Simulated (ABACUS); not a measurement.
TaC: band-structure run (part 1 of 2)

- system: TaC (2 atoms in the cell)
- method: Kohn-Sham DFT of a periodic cell, PBE, spin-orbit coupling, PseudoDojo NC FR 0.4 PBE standard, no spin polarisation (ABACUS 3.10.1)

The structure derives from an entry of the Crystallography Open Database. It belongs to a series of runs on one base structure; here: bands on the converged density.

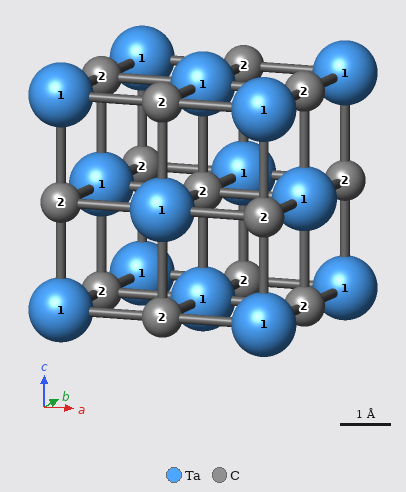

The structure (ball-and-stick view of the cell 4 times as large as that of the calculation, set on its symmetry axes, seen slightly off an axis; atoms are numbered from 1 in the order of the input). An atom can appear more than once, as a periodic image. Near neighbours in the periodic cell (some may lie outside the picture): Ta has 6 C at 2.22 Å; C has 6 Ta at 2.22 Å.

The input:
```
INPUT_PARAMETERS
suffix              TaC
calculation         nscf
basis_type          lcao
pseudo_dir          ./
orbital_dir         ./
symmetry            -1
dft_functional      pbe
ecutwfc             100.0
pseudo_rcut         7
nspin               4
nbands              38
ks_solver           genelpa
smearing_method     fd
smearing_sigma      0.00367493
scf_thr             1e-07
scf_nmax            100
mixing_type         broyden
mixing_beta         0.4
noncolin            0
lspinorb            1
init_chg            file
out_band            1
```

File STRU:
```
ATOMIC_SPECIES
Ta 180.9479 Ta.upf
C 12.0110 C.upf

NUMERICAL_ORBITAL
Ta_confined-atom_7au_3s2p2d1f.orb
C_confined-atom_6au_2s2p1d.orb

LATTICE_CONSTANT
1.8897261246

LATTICE_VECTORS
0.0000000000 2.2230000000 2.2230000000
2.2230000000 0.0000000000 2.2230000000
2.2230000000 2.2230000000 0.0000000000

ATOMIC_POSITIONS
Direct

Ta
0.0
1
0.0000000000 0.0000000000 0.0000000000 1 1 1

C
0.0
1
0.5000000000 0.5000000000 0.5000000000 1 1 1
```

File KPT:
```
K_POINTS
12
Line
0.00000000 0.00000000 0.00000000 10 // G
0.50000000 0.00000000 0.50000000 10 // X
0.50000000 0.25000000 0.75000000 10 // W
0.37500000 0.37500000 0.75000000 10 // K
0.00000000 0.00000000 0.00000000 10 // G
0.50000000 0.50000000 0.50000000 10 // L
0.62500000 0.25000000 0.62500000 10 // U
0.50000000 0.25000000 0.75000000 10 // W
0.50000000 0.50000000 0.50000000 10 // L
0.37500000 0.37500000 0.75000000 1 // K
0.62500000 0.25000000 0.62500000 10 // U
0.50000000 0.00000000 0.50000000 1 // X
```

Machine: 4 threads of Intel Xeon (Granite Rapids), 32 GiB of memory available, shared host.

Launch command:
```bash
OMP_NUM_THREADS=1 mpirun -np 4 abacus > log
```

The program's output:
```
ABACUS v3.10.1

               Atomic-orbital Based Ab-initio Computation at UStc

 ------------------------------------------------------------------------------------

 READING GENERAL INFORMATION
                           global_out_dir = OUT.TaC/
                           global_in_card = INPUT
                               pseudo_dir = ./
                              orbital_dir = ./
                                    DSIZE = 4
                                    GSIZE = 1

 READING UNITCELL INFORMATION
                                    ntype = 2
                  lattice constant (Bohr) = 1.88973
              lattice constant (Angstrom) = 1

 READING ATOM TYPE 1
                               atom label = Ta
                      L=0, number of zeta = 3
                      L=1, number of zeta = 2
                      L=2, number of zeta = 2
                      L=3, number of zeta = 1
             number of atom for this type = 1
               magnetization of element 1 = [ 0, 0, 0 ]

 READING ATOM TYPE 2
                               atom label = C
                      L=0, number of zeta = 2
                      L=1, number of zeta = 2
                      L=2, number of zeta = 1
             number of atom for this type = 1
               magnetization of element 2 = [ 0, 0, 0 ]

                        TOTAL ATOM NUMBER = 2
DIRECT COORDINATES
    atom                   x                   y                   z     mag                  vx                  vy                  vz
taud_Ta1            0.0000000000        0.0000000000        0.0000000000  0.0000        0.0000000000        0.0000000000        0.0000000000
taud_C1            0.5000000000        0.5000000000        0.5000000000  0.0000        0.0000000000        0.0000000000        0.0000000000

                          Volume (Bohr^3) = 148.267
                             Volume (A^3) = 21.9709

 Lattice vectors: (Cartesian coordinate: in unit of a_0)
                   +0              +2.223              +2.223
               +2.223                  +0              +2.223
               +2.223              +2.223                  +0
 Reciprocal vectors: (Cartesian coordinate: in unit of 2 pi/a_0)
            -0.224921           +0.224921           +0.224921
            +0.224921           -0.224921           +0.224921
            +0.224921           +0.224921           -0.224921
 The esolver type has been set to : ksdft_lcao

                PAO radial cut off (Bohr) = 7

 Read in pseudopotential file is Ta.upf
                     pseudopotential type = NC
          exchange-correlation functional = PBE
                 nonlocal core correction = 1
                        valence electrons = 13
                                     lmax = 3
                           number of zeta = 6
                     number of projectors = 14
                           L of projector = 0
                           L of projector = 0
                           L of projector = 1
                           L of projector = 1
                           L of projector = 1
                           L of projector = 1
                           L of projector = 2
                           L of projector = 2
                           L of projector = 2
                           L of projector = 2
                           L of projector = 3
                           L of projector = 3
                           L of projector = 3
                           L of projector = 3
                PAO radial cut off (Bohr) = 7

 Read in pseudopotential file is C.upf
                     pseudopotential type = NC
          exchange-correlation functional = PBE
                 nonlocal core correction = 1
                        valence electrons = 4
                                     lmax = 1
                           number of zeta = 3
                     number of projectors = 6
                           L of projector = 0
                           L of projector = 0
                           L of projector = 1
                           L of projector = 1
                           L of projector = 1
                           L of projector = 1
     initial pseudo atomic orbital number = 28

 SETUP THE ELECTRONS NUMBER
            electron number of element Ta = 13
      total electron number of element Ta = 13
             electron number of element C = 4
       total electron number of element C = 4
            AUTOSET number of electrons:  = 17
                           occupied bands = 17
                                   NLOCAL = 78
                                   NBANDS = 38
                                   NBANDS = 38
                                   NLOCAL = 78

%%%%%%%%%%%%%%%%%%%%%%%%%%%%%%%%%%%%%%%%%%%%%%%%%%%%%%%%%%%%%%%%%%%%%%%%%%%%%%%%%%%%%%%%%%%%%%%%%%%%%%%%%%
 Warning: the number of valence electrons in pseudopotential > 5 for Ta: [Xe] 4f14 5d3 6s2
 Pseudopotentials with additional electrons can yield (more) accurate outcomes, but may be less efficient.
 If you're confident that your chosen pseudopotential is appropriate, you can safely ignore this warning.
%%%%%%%%%%%%%%%%%%%%%%%%%%%%%%%%%%%%%%%%%%%%%%%%%%%%%%%%%%%%%%%%%%%%%%%%%%%%%%%%%%%%%%%%%%%%%%%%%%%%%%%%%%

 SETUP THE PLANE WAVE BASIS
 energy cutoff for charge/potential (unit:Ry) = 400
            fft grid for charge/potential = [ 40, 40, 40 ]
                        fft grid division = [ 5, 5, 5 ]
        big fft grid for charge/potential = [ 8, 8, 8 ]
                                     nbxx = 128
                                     nrxx = 16000

 SETUP PLANE WAVES FOR CHARGE/POTENTIAL
                    number of plane waves = 19987
                         number of sticks = 967

 PARALLEL PW FOR CHARGE/POTENTIAL
     PROC   COLUMNS(POT)             PW
        1            241           4997
        2            241           4997
        3            244           4996
        4            241           4997
 --------------- sum -------------------
        4            967          19987
                            number of |g| = 240
                                  max |g| = 36.1716
                                  min |g| = 0.151769

----------- Double Check Mixing Parameters Begin ------------
mixing_type: broyden
mixing_beta: 0.4
mixing_gg0: 1
mixing_gg0_min: 0.1
mixing_beta_mag: 1.6
mixing_gg0_mag: 0
mixing_ndim: 8
----------- Double Check Mixing Parameters End ------------

 SETUP K-POINTS
                                    nspin = 4
                                   nkstot = 102
K-POINTS DIRECT COORDINATES
 KPOINTS    DIRECT_X    DIRECT_Y    DIRECT_Z  WEIGHT
       1  0.00000000  0.00000000  0.00000000  1.0000
       2  0.05000000  0.00000000  0.05000000  1.0000
       3  0.10000000  0.00000000  0.10000000  1.0000
       4  0.15000000  0.00000000  0.15000000  1.0000
       5  0.20000000  0.00000000  0.20000000  1.0000
       6  0.25000000  0.00000000  0.25000000  1.0000
       7  0.30000000  0.00000000  0.30000000  1.0000
       8  0.35000000  0.00000000  0.35000000  1.0000
       9  0.40000000  0.00000000  0.40000000  1.0000
      10  0.45000000  0.00000000  0.45000000  1.0000
      11  0.50000000  0.00000000  0.50000000  1.0000
      12  0.50000000  0.02500000  0.52500000  1.0000
      13  0.50000000  0.05000000  0.55000000  1.0000
      14  0.50000000  0.07500000  0.57500000  1.0000
      15  0.50000000  0.10000000  0.60000000  1.0000
      16  0.50000000  0.12500000  0.62500000  1.0000
      17  0.50000000  0.15000000  0.65000000  1.0000
      18  0.50000000  0.17500000  0.67500000  1.0000
      19  0.50000000  0.20000000  0.70000000  1.0000
      20  0.50000000  0.22500000  0.72500000  1.0000
      21  0.50000000  0.25000000  0.75000000  1.0000
      22  0.48750000  0.26250000  0.75000000  1.0000
      23  0.47500000  0.27500000  0.75000000  1.0000
      24  0.46250000  0.28750000  0.75000000  1.0000
      25  0.45000000  0.30000000  0.75000000  1.0000
      26  0.43750000  0.31250000  0.75000000  1.0000
      27  0.42500000  0.32500000  0.75000000  1.0000
      28  0.41250000  0.33750000  0.75000000  1.0000
      29  0.40000000  0.35000000  0.75000000  1.0000
      30  0.38750000  0.36250000  0.75000000  1.0000
[... 72 further k points ...]

           k-point number in this process = 102
       minimum distributed K point number = 102

[... K-POINTS CARTESIAN COORDINATES: 102 rows ...]

[... K-POINTS DIRECT COORDINATES: 102 rows ...]

 SETUP PLANE WAVES FOR WAVE FUNCTIONS
     energy cutoff for wavefunc (unit:Ry) = 100
              fft grid for wave functions = [ 40, 40, 40 ]
                    number of plane waves = 3143
                         number of sticks = 283

 PARALLEL PW FOR WAVE FUNCTIONS
     PROC   COLUMNS(POT)             PW
        1             71            787
        2             71            786
        3             71            786
        4             70            784
 --------------- sum -------------------
        4            283           3143

 SET NONLOCAL PSEUDOPOTENTIAL PROJECTORS
 SET NONLOCAL PSEUDOPOTENTIAL PROJECTORS
 max number of nonlocal projetors among all species is 14

 -------------------------------------------
 NONSELF-CONSISTENT
 -------------------------------------------

 SETUP SEARCHING RADIUS FOR PROGRAM TO SEARCH ADJACENT ATOMS
                  longest orb rcut (Bohr) = 7
   longest nonlocal projector rcut (Bohr) = 2.3
                     search radius (Bohr) = 18.6
              searching radius is (Bohr)) = 18.6
         searching radius unit is (Bohr)) = 1.89
                         PeriodicBoundary = 1
                        Radius(unit:lat0) = 9.84
                                   glayer = [ 5, 5, 5 ]
                             glayer_minus = [ 4, 4, 4 ]

Find the coordinate range of the input atom(unit:lat0).
                                  min_tau = [ -17.8, -17.8, -17.8 ]
                                  max_tau = [ 20, 20, 20 ]
                                BoxNumber = [ 9, 9, 9 ]
```

The ABACUS run behind this (2 atoms in its input, one SCF iteration) took 1.5 s (wall time) on 4 MPI ranks of Intel Xeon 6975P-C (Granite Rapids). The machine was shared with other jobs, which can slow a run.
